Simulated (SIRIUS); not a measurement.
## Energy of Zr along an even scaling of the cell

System: Zr (1 atom in the cell).
Method: Kohn-Sham DFT of a periodic cell, PBEsol, dojo-sr-pbesol-0.4.1-standard, no spin polarisation (SIRIUS 7.12.0).

The 7 runs differ only in the geometry, by an even scaling of the cell at fixed fractional positions. The structure derives from an entry of the Crystallography Open Database.

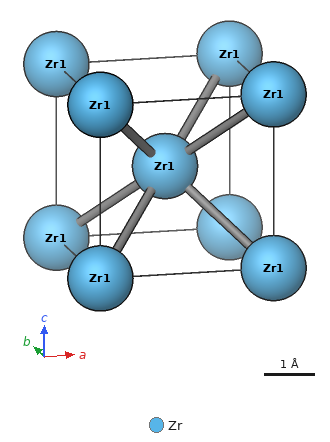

Figure 1. The structure of run 4 (ball-and-stick view of the cell 2 times as large as that of the calculation, set on its symmetry axes, seen slightly off an axis; atoms are numbered from 1 in the order of the input). An atom can appear more than once, as a periodic image.

**Input of run 4**
```
{
  "control": {
    "processing_unit": "cpu",
    "verbosity": 2,
    "num_bands_to_print": 13,
    "print_forces": true,
    "print_stress": true
  },
  "parameters": {
    "electronic_structure_method": "pseudopotential",
    "xc_functionals": ["XC_GGA_X_PBE_SOL", "XC_GGA_C_PBE_SOL"],
    "gk_cutoff": 8.2,
    "pw_cutoff": 16.4,
    "ngridk": [10, 10, 10],
    "shiftk": [0, 0, 0],
    "smearing": "fermi_dirac",
    "smearing_width": 0.0018374661,
    "num_bands": 13,
    "num_mag_dims": 0,
    "num_dft_iter": 100,
    "energy_tol": 1e-08,
    "density_tol": 1e-06
  },
  "iterative_solver": {
    "type": "davidson",
    "min_tolerance": 1e-10
  },
  "mixer": {
    "type": "anderson",
    "beta": 0.7,
    "max_history": 8
  },
  "settings": {
    "tol_ne": 1e-10,
    "pseudo_grid_cutoff": 6.5
  },
  "unit_cell": {
    "lattice_vectors": [
      [-3.420404285573, 3.420404285573, 3.420404285573],
      [3.420404285573, -3.420404285573, 3.420404285573],
      [3.420404285573, 3.420404285573, -3.420404285573]
    ],
    "atom_coordinate_units": "lattice",
    "atom_types": ["Zr"],
    "atom_files": {
      "Zr": "Zr.json"
    },
    "atoms": {
      "Zr": [
        [0.0, 0.0, 0.0]
      ]
    }
  }
}
```

Command:
```bash
upf_to_json Zr.upf
OMP_NUM_THREADS=1 sirius.scf --input=sirius.json --output=out.json --task=0
```

Run 2 differs from it as follows:
```diff
-      [-3.420404285573, 3.420404285573, 3.420404285573],
-      [3.420404285573, -3.420404285573, 3.420404285573],
-      [3.420404285573, 3.420404285573, -3.420404285573]
+      [-3.37417693924, 3.37417693924, 3.37417693924],
+      [3.37417693924, -3.37417693924, 3.37417693924],
+      [3.37417693924, 3.37417693924, -3.37417693924]
```

**Results, with one run withheld**

| run | volume per atom (Å³) | free energy per atom, from the lowest run given (meV) | pressure (GPa) |
| --- | --- | --- | --- |
| 1 | 22.296 | 0.00 | −2.28 |
| 2 | 22.770 | ? | ? |
| 3 | 23.245 | 23.45 | −5.55 |
| 4 | 23.719 | 41.94 | −6.95 |
| 5 | 24.193 | 64.41 | −8.24 |
| 6 | 24.668 | 90.55 | −9.43 |
| 7 | 25.142 | 120.11 | −10.54 |

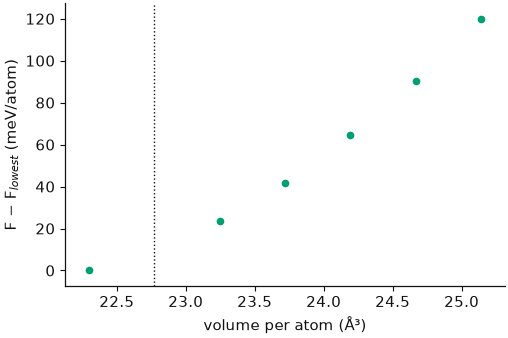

Figure 2. Free energy per atom of the runs given; the dotted line marks run 2.

Fit the runs given and predict run 2.

A cubic polynomial in V^(−2/3) (the Birch–Murnaghan form), fitted to the 6 runs given, misses them by at most 0.03 meV per atom. With x = V^(−2/3) − 0.12070 Å⁻², it reads F = 47.625 − 13498 x + 9.0376e+05 x² − 3.5536e+06 x³ (meV per atom). At run 2 it gives 9.34 meV per atom, and the run itself gives 9.31. The slope of the fit gives a pressure −dF/dV of −3.98 GPa there, and the run prints −4.00 GPa. The fit has no minimum inside this range.

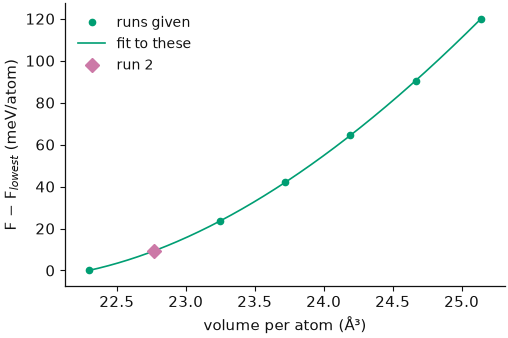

Figure 3. The fit and the withheld run.

**Some lines of the output (run 2)**
```
[...]
[find] Efermi                         :       0.51837389
[find] Total energy                   :     -50.59393592 (Ha),    -101.18787183 (Ry)
[find] Free energy (E-TS)             :     -50.59447867 (Ha),    -101.18895734 (Ry)
[find] Efermi                         :       0.51836504
[find] Total energy                   :     -50.59393594 (Ha),    -101.18787187 (Ry)
[find] Free energy (E-TS)             :     -50.59447870 (Ha),    -101.18895740 (Ry)
[find] Efermi                         :       0.51836592
[find] Total energy                   :     -50.59393595 (Ha),    -101.18787191 (Ry)
[find] Free energy (E-TS)             :     -50.59447870 (Ha),    -101.18895741 (Ry)
[find] Efermi                         :       0.51836450
[find] Total energy                   :     -50.59393596 (Ha),    -101.18787192 (Ry)
[find] Free energy (E-TS)             :     -50.59447871 (Ha),    -101.18895741 (Ry)
[find] Efermi                         :       0.51836420
[find] Efermi                         :       0.51836399
```

Cost: 7 timed runs behind this (PBEsol single point) took 12 to 19 s of wall time each (median 14 s), on one thread of AMD EPYC 7R43 (Zen 3). The hosts were shared, so the times are rough.
